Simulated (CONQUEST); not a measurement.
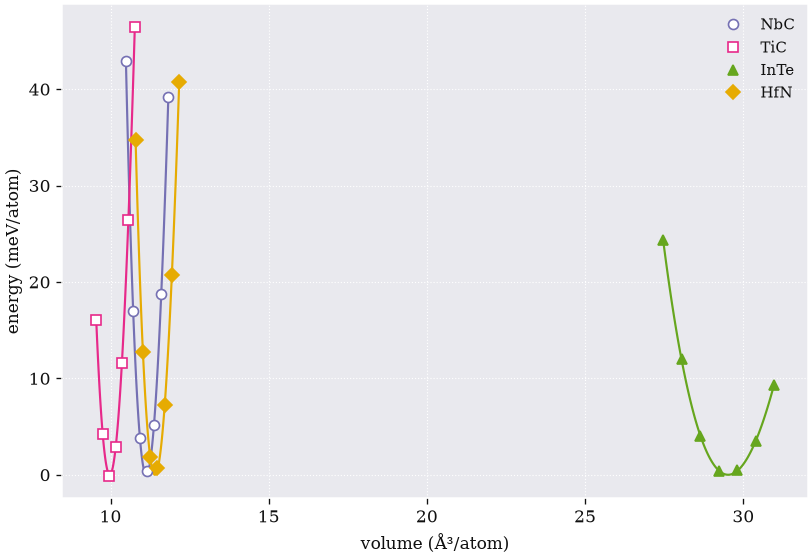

The figure shows the energy against volume, with one curve for each compound, for HfN, InTe, NbC and TiC (all in space group Fm-3m (No. 225)).

How it was computed, with CONQUEST 1.3: DFT in numerical atomic orbitals with pseudopotentials, no spin polarisation; energies at scaled volumes of the given cell, shape and fractions fixed, counted from the fit's minimum, third-order Birch-Murnaghan fit. Level: PBEsol.

- occupations: Fermi–Dirac
- smearing width: 0.05 eV
- potentials: PseudoDojo NC PBEsol

Settings that differ: NbC: k mesh 8×8×6; TiC: k mesh 9×9×6; InTe: k mesh 6×6×5; HfN: k mesh 8×8×6.

Tabulate the plotted points.

NbC:
| volume (Å³/atom) | energy (meV/atom) |
| --- | --- |
| 10.49 | 42.88 |
| 10.71 | 17.02 |
| 10.93 | 3.83 |
| 11.16 | 0.39 |
| 11.38 | 5.20 |
| 11.60 | 18.74 |
| 11.83 | 39.15 |

TiC:
| volume (Å³/atom) | energy (meV/atom) |
| --- | --- |
| 9.55 | 16.05 |
| 9.75 | 4.26 |
| 9.95 | −0.08 |
| 10.16 | 2.90 |
| 10.36 | 11.60 |
| 10.56 | 26.40 |
| 10.77 | 46.46 |

InTe:
| volume (Å³/atom) | energy (meV/atom) |
| --- | --- |
| 27.46 | 24.32 |
| 28.05 | 12.06 |
| 28.63 | 4.05 |
| 29.22 | 0.37 |
| 29.80 | 0.47 |
| 30.39 | 3.50 |
| 30.97 | 9.32 |

HfN:
| volume (Å³/atom) | energy (meV/atom) |
| --- | --- |
| 10.79 | 34.69 |
| 11.02 | 12.74 |
| 11.25 | 1.84 |
| 11.48 | 0.70 |
| 11.71 | 7.19 |
| 11.94 | 20.75 |
| 12.17 | 40.76 |

Run times: 4 timed runs behind this (PBEsol equation of state) took 8 to 35 min of wall time each, on one thread of various Intel Xeon processors. The hosts were shared with other jobs.
